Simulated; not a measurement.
**Band-structure calculation of PtTe (part 1 of 2)**

PtTe (R-3m, 4 atoms in the cell), computed with DFT LDA, spin-orbit coupling, plane waves, PAW.

The structure derives from an entry of the Crystallography Open Database. It belongs to a series of runs on one base structure; here: spin-orbit coupling: bands, spin texture, Fermi surface. Figures and captions count atoms from 1; the log counts them from 0 in places.

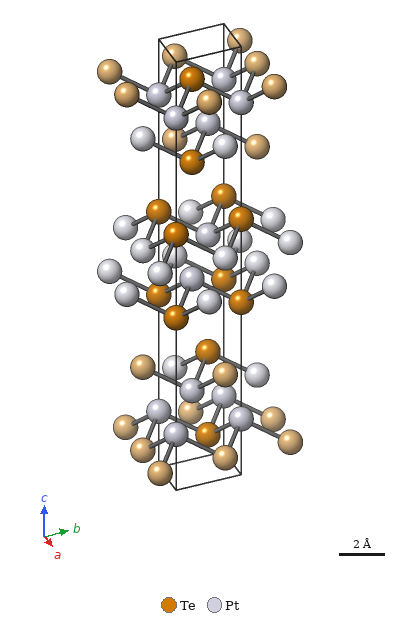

Figure 1. The structure as given in the input (ball-and-stick view of the cell 3 times as large as that of the calculation, set on its symmetry axes, seen slightly off an axis; neighbours outside the cell are drawn fainter).

Input:
```yaml
crystal:
  lattice:
    - [1.9720293273, 1.138551663, 6.7256138238]
    - [-1.9720293273, 1.138551663, 6.7256138238]
    - [0.0, -2.2771033259, 6.7256138238]
  atoms:
    - { symbol: Te, position: [0.5970714192, 0.5970714192, 0.5970714192] }
    - { symbol: Te, position: [0.4029285808, 0.4029285808, 0.4029285808] }
    - { symbol: Pt, position: [0.8693660604, 0.8693660604, 0.8693660604] }
    - { symbol: Pt, position: [0.1306339396, 0.1306339396, 0.1306339396] }
basis:
  ecutwfc: 420
  ecutrho_ratio: 4
kpoints:
  mp_grid: { grid: [8, 8, 8] }
  band_path:
    path:
      - [[0.0, 0.0, 0.0], [0.5, 0.5, 0.5], [0.81422819, 0.18577181, 0.5]]
      - [[0.5, -0.18577181, 0.18577181], [0.5, 0.0, 0.0], [0.0, 0.0, 0.0], [0.34288591, -0.34288591, 0.0]]
      - [[0.65711409, 0.0, 0.34288591], [0.5, 0.0, 0.5], [0.0, 0.0, 0.0]]
    npoints: 10
hamiltonian:
  xc: lda
scf:
  occupations: { method: gaussian, width: 0.05 }
output:
  forces: true
  stress: true
  eigenvalues: true
  populations: true
  eigenstates:
    nscf_kmesh: { grid: [12, 12, 12] }
    de_dk: true
    e_range: [-2.5, 2.5]
  write_density: true
  write_potential: true
  elf: true
  volumetric_format: npy
magnetization:
  noncollinear: true
  spin_orbit: true
```

Run on 4 threads of Arm Neoverse V2, 24 GiB of memory available, shared host.

Launch command:
```bash
dft run input.yaml --threads 4 --pin off --max-ram 9216MiB --backend cpu --events-out ev --progress --plain --runs-dir out
```

The program's output:
```
basis.fft_grid_basis auto: the FFT boxes are laid along the combinations [[1, -1, 0], [0, 1, 0], [0, -1, 1]] of the cell's own vectors, 3.944, 7.101 and 3.944 Å long. The dense box has 27×48×27 points. Along the cell's own vectors, as sized, it would have 48×48×48, 3.16 times as many. Of the 12 symmetry operations that the crystal satisfies within crystal.symmetry.tolerance (time reversal apart; of a slab, those that keep its plane) the dense box along the cell's own vectors carries 12, and the one as laid loses 8 of those. basis.fft_grid_basis: typed keeps the cell's own vectors: state it where this run's energies or levels are differenced outside the engine with another run's, or held beside a run that keeps those vectors. Those combinations have planes normal to reciprocal vector 3, as the cell's own vectors have. Each planar average written beside output.write_density, output.write_potential has a row for each plane of the box: 27. The volumetric files lie along those combinations, not along the cell's own vectors: a cube or XSF file states them, and fields.json those of NumPy files.
Engine: dft, aarch64-unknown-linux-gnu
Pseudopotentials: kind: paw_fr
Pseudopotential: Te, paw_fr, valence charge 16, recommended cutoff 420 eV (normal), Te.paw#standard-fr
Pseudopotential: Pt, paw_fr, valence charge 18, recommended cutoff 420 eV (normal), Pt.paw#standard-fr
Functional definition: SPW92
  exchange = slater_x
  correlation = pw_c
non-collinear run that drives no moment, with spin-orbit: no starting moment large enough to seed its density (crystal.atoms[].spin), no starting occupations that ask for one, no magnetisation constraint and no magnetic field, so the semilocal B_xc is pinned to zero
Crystal: 4 atoms, lattice volume = 90.604 Å³
Basis set: ecut = 420 eV, 1775 PW (Γ), FFT grids on a1−a2, a2, −a2+a3
Bands: 82, of which v1, the nominal top of the filled ones, is band 68 counted from 1 (67 counted from 0)
Symmetry: 12 space group operations + 12 with time reversal
Magnetic group: BNS 166.98 (UNI 1328), of the structure as read, at distance tolerance 4.5e-5 Å
k-points: 65 of 512
Projection manifold: j_resolved (fully-relativistic pseudo-atomic orbitals)
Non-local potential: Te, projectors of the file, l = 0: 2, l = 1: 4, l = 2: 4, l = 3: 4
Non-local potential: Pt, projectors of the file, l = 0: 3, l = 1: 4, l = 2: 4, l = 3: 2
PAW form: soft (Blöchl's): semilocal exchange-correlation on the pseudo side does not see the compensation charge
PAW frozen core: Te, regenerated for the run's functional, and the local potential with it (the file was generated under x = pbe(κ = 0.804, μ = 0.2195149727645171), c = pbe(β = 0.06672455060314922))
PAW frozen core: Pt, regenerated for the run's functional, and the local potential with it (the file was generated under x = pbe(κ = 0.804, μ = 0.2195149727645171), c = pbe(β = 0.06672455060314922))
PAW one-centre angular grid: Te, 590 points (default); XC on 64 Gauss nodes
PAW one-centre angular grid: Pt, 590 points (default); XC on 64 Gauss nodes
Initial density: superposition of atomic densities (chi_scale 0.1, normalization cell, long waves kept (reshape's long-wave potential 0.07 eV rms))
Initial wavefunctions: pseudopotential atomic-orbital guess
Functional: x = slater, c = lda
SCF iter   1: F=—  HF=-38219.004642 eV  |F-HF|=—  |Δ(HF+E_count)|=         —  Δρ=8.15e-2  dr2=8.06e0  dr2_m=0.00e0 (ungated)  ethr=3.10e-3  |M|=0.00e0 ∫|m|=0.00e0 μB  |m|>n=0.0e0 m-floor=0.0e0 τ_xc=0.0e0  β_m=0.30  ⟨swp⟩=7.6  Hψ=12728  notcnv=0  defer=114
preconditioner: auto → Kerker (q_TF=auto, 2.601 Å⁻¹)  [metal: Δε(μ)=0.047 eV  Ē_g=8.596 eV  σ=0.050 eV  W_gap=0.48  n_scr=28 (ndim 8)  ℏωp=22.1 eV  f_vac=0.012  D(μ)=2.06/eV (n_scr^D=16)]
spin=Noncollinear: Kerker preconditioning applied to the charge; magnetization (m_x, m_y, m_z) channels mix plain (no charge-response kernel on spin).
SCF iter   2: F=—  HF=-38217.816600 eV  |F-HF|=—  |Δ(HF+E_count)|=    1.19e0  Δρ=4.49e-2  dr2=1.96e0  dr2_m=0.00e0 (ungated)  ethr=3.10e-3  |M|=0.00e0 ∫|m|=0.00e0 μB  |m|>n=0.0e0 m-floor=0.0e0 τ_xc=0.0e0  β_m=0.45  ⟨swp⟩=2.0  Hψ=3859  notcnv=0  defer=530
SCF iter   3: F=—  HF=-38217.432292 eV  |F-HF|=—  |Δ(HF+E_count)|=   3.84e-1  Δρ=1.17e-2  dr2=5.86e-2  dr2_m=0.00e0 (ungated)  ethr=2.89e-3  |M|=0.00e0 ∫|m|=0.00e0 μB  |m|>n=0.0e0 m-floor=0.0e0 τ_xc=0.0e0  β_m=0.72  ⟨swp⟩=2.0  Hψ=3433  notcnv=0  defer=530
SCF iter   4: F=—  HF=-38217.431869 eV  |F-HF|=—  |Δ(HF+E_count)|=   4.23e-4  Δρ=2.04e-3  dr2=5.77e-3  dr2_m=0.00e0 (ungated)  ethr=8.61e-5  |M|=0.00e0 ∫|m|=0.00e0 μB  |m|>n=0.0e0 m-floor=0.0e0 τ_xc=0.0e0  β_m=0.73  ⟨swp⟩=2.6  Hψ=4787  notcnv=0  defer=532
SCF iter   5: F=—  HF=-38217.430912 eV  |F-HF|=—  |Δ(HF+E_count)|=   9.57e-4  Δρ=8.74e-4  dr2=1.90e-3  dr2_m=0.00e0 (ungated)  ethr=8.48e-6  |M|=0.00e0 ∫|m|=0.00e0 μB  |m|>n=0.0e0 m-floor=0.0e0 τ_xc=0.0e0  β_m=0.86  ⟨swp⟩=1.0  Hψ=2402  notcnv=0  defer=532
SCF iter   6: F=—  HF=-38217.430581 eV  |F-HF|=—  |Δ(HF+E_count)|=   3.30e-4  Δρ=2.16e-4  dr2=1.21e-4  dr2_m=0.00e0 (ungated)  ethr=2.79e-6  |M|=0.00e0 ∫|m|=0.00e0 μB  |m|>n=0.0e0 m-floor=0.0e0 τ_xc=0.0e0  β_m=0.90  ⟨swp⟩=2.1  Hψ=3272  notcnv=0  defer=532
SCF iter   7: F=—  HF=-38217.430564 eV  |F-HF|=—  |Δ(HF+E_count)|=   1.71e-5  Δρ=7.89e-5  dr2=2.01e-5  dr2_m=0.00e0 (ungated)  ethr=1.78e-7  |M|=0.00e0 ∫|m|=0.00e0 μB  |m|>n=0.0e0 m-floor=0.0e0 τ_xc=0.0e0  β_m=0.95  ⟨swp⟩=2.4  Hψ=3398  notcnv=0  defer=532
SCF iter   8: F=—  HF=-38217.430562 eV  |F-HF|=—  |Δ(HF+E_count)|=   2.29e-6  Δρ=1.91e-5  dr2=9.78e-7  dr2_m=0.00e0 (ungated)  ethr=2.96e-8  |M|=0.00e0 ∫|m|=0.00e0 μB  |m|>n=0.0e0 m-floor=0.0e0 τ_xc=0.0e0  β_m=0.98  ⟨swp⟩=2.0  Hψ=3300  notcnv=0  defer=532
SCF iter   9: F=—  HF=-38217.430604 eV  |F-HF|=—  |Δ(HF+E_count)|=   4.15e-5  Δρ=7.15e-6  dr2=9.45e-8  dr2_m=0.00e0 (ungated)  ethr=1.44e-9  |M|=0.00e0 ∫|m|=0.00e0 μB  |m|>n=0.0e0 m-floor=0.0e0 τ_xc=0.0e0  β_m=0.99  ⟨swp⟩=2.0  Hψ=3357  notcnv=0  defer=532
SCF iter  10: F=—  HF=-38217.430604 eV  |F-HF|=—  |Δ(HF+E_count)|=   1.39e-8  Δρ=2.96e-6  dr2=1.92e-8  dr2_m=0.00e0 (ungated)  ethr=1.39e-10  |M|=0.00e0 ∫|m|=0.00e0 μB  |m|>n=0.0e0 m-floor=0.0e0 τ_xc=0.0e0  β_m=0.99  ⟨swp⟩=2.0  Hψ=3321  notcnv=0  defer=532
SCF iter  11: F=—  HF=-38217.430604 eV  |F-HF|=—  |Δ(HF+E_count)|=   1.90e-9  Δρ=1.38e-6  dr2=2.58e-9  dr2_m=0.00e0 (ungated)  ethr=2.82e-11  |M|=0.00e0 ∫|m|=0.00e0 μB  |m|>n=0.0e0 m-floor=0.0e0 τ_xc=0.0e0  β_m=1.00  ⟨swp⟩=2.0  Hψ=3168  notcnv=0  defer=532
SCF iter  12: F=—  HF=-38217.430604 eV  |F-HF|=—  |Δ(HF+E_count)|=  1.60e-10  Δρ=3.49e-7  dr2=1.78e-10  dr2_m=0.00e0 (ungated)  ethr=3.79e-12  |M|=0.00e0 ∫|m|=0.00e0 μB  |m|>n=0.0e0 m-floor=0.0e0 τ_xc=0.0e0  β_m=1.00  ⟨swp⟩=2.0  Hψ=3236  notcnv=0  defer=532
SCF iter  13: F=—  HF=-38217.430604 eV  |F-HF|=—  |Δ(HF+E_count)|=  7.28e-12  Δρ=8.41e-8  dr2=1.07e-11  dr2_m=0.00e0 (ungated)  ethr=1.00e-12  |M|=0.00e0 ∫|m|=0.00e0 μB  |m|>n=0.0e0 m-floor=0.0e0 τ_xc=0.0e0  β_m=1.00  ⟨swp⟩=1.0  Hψ=2400  notcnv=0  defer=532
SCF iter  14: F=-38217.430604 eV  HF=-38217.430604 eV  |F-HF|=1.46e-11  |Δ(HF+E_count)|=  7.28e-12  Δρ=2.71e-8  dr2=9.25e-13  dr2_m=0.00e0 (ungated)  ethr=1.00e-12  |M|=0.00e0 ∫|m|=0.00e0 μB  |m|>n=0.0e0 m-floor=0.0e0 τ_xc=0.0e0  ⟨swp⟩=12.0  Hψ=13417  notcnv=0
SCF 1 converged in 14 iterations: F = -38217.430604 eV  dr2 = 9.25e-13
  greatest PAW one-centre occupation: 1.000 electrons in one spin orbital (limit 2), on the Pt atom at site 3 (counted from 0), in its partial waves of l = 0
```

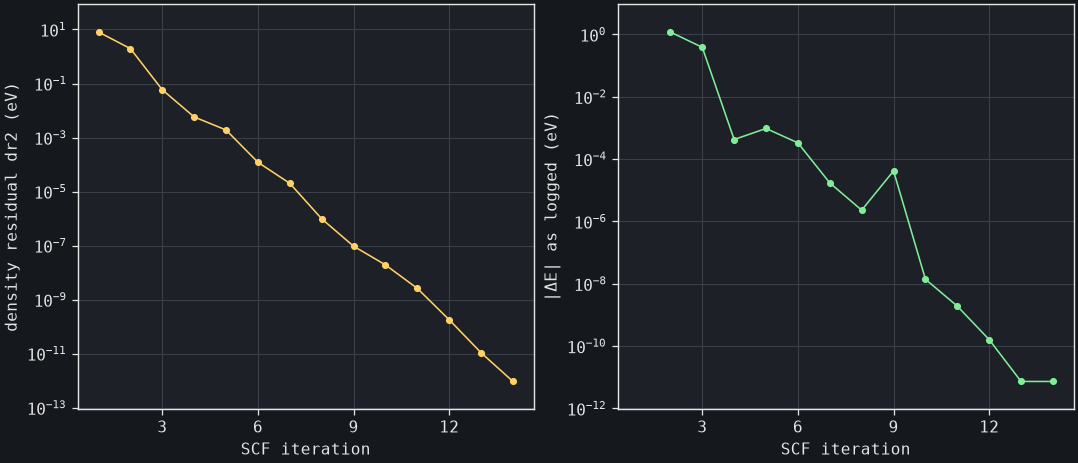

Figure 2. Convergence of the self-consistent field: density residual dr2 and size of the energy change against the SCF iteration. The residual falls at every step.

```
NSCF: frozen V_eff on 73 k-points
NSCF: frozen V_eff on 189 k-points
SCF converged after 14 iterations
Magnetization: |M| = 0.0000 μB,  M = (+0.0000, +0.0000, +0.0000) μB
Absolute magnetization: 0.0000 μB (∫|m|)
  site 0: m = (+0.0000, +0.0000, +0.0000) μB, |m| = 0.0000 μB  (R = 1.07 Å)
  site 1: m = (+0.0000, +0.0000, +0.0000) μB, |m| = 0.0000 μB  (R = 1.07 Å)
  site 2: m = (+0.0000, +0.0000, +0.0000) μB, |m| = 0.0000 μB  (R = 1.07 Å)
  site 3: m = (+0.0000, +0.0000, +0.0000) μB, |m| = 0.0000 μB  (R = 1.07 Å)
Free energy (F): -38217.430604 eV
Harris-Foulkes:  -38217.430604 eV  (|F-HF|=1.46e-11)
Internal energy: -38217.428767 eV  (E = F + TS)
E sigma→0 (E₀):  -38217.429685 eV
Entropy (-TS):   -0.001836 eV (-0.459 meV/atom)
Fermi energy:    14.261705 eV
--- Per-component energies (eV) ---
  E_band       = -957.772504
  E_kinetic    = 1645.140926
  E_local      = -7135.071524  (includes V_loc(G=0)·N_el)
  E_nonlocal   = -218.974188
  E_hartree    = 3458.904395
  E_xc         = -771.234291
  E_vxc        = -818.801842  (∫ρ·V_xc dr)
  E_paw        = -27432.471999  (= ΣΔE_a)
  E_vpaw       = -1347.874417  (= ΣTr[D̂ρ^β])
  E_aug_tail   = -0.000184  (compensation charges beyond the density's cutoff)
  E_ewald      = -7766.038343
  E_core_change = 2.316441  (= ΣΔE_core)
  E_smearing   = -0.001836  (= −TS)
  E_closure    = -0.000000  (closes the sum)
  Σ components = -38217.430604   (vs F -38217.430604, Δ=0.00e0)
--- Forces (eV/Å), atoms counted from 1 ---
  atom   1  Te     0.00000000     0.00000000     0.05504416
  atom   2  Te     0.00000000    -0.00000000    -0.05504416
  atom   3  Pt     0.00000000    -0.00000000    -0.17665030
  atom   4  Pt     0.00000000     0.00000000     0.17665030
  max |Σ_I F_I| component: 2.78e-17 eV/Å
--- Stress (GPa, compression-positive) ---
       -1.544060       0.000000       0.000000
        0.000000      -1.544060      -0.000000
        0.000000      -0.000000      -2.134069
  P = ⅓ Tr σ = -1.7407 GPa (-17.407 kbar)
--- Band table (eV; the first three rows and the last of 65) ---
```

Time and hardware: the LDA single point with spin-orbit coupling behind this (4 atoms in its input) took 3.2 min of wall time on 4 threads of Arm Neoverse V2. The machine was shared, and the program was a development build.
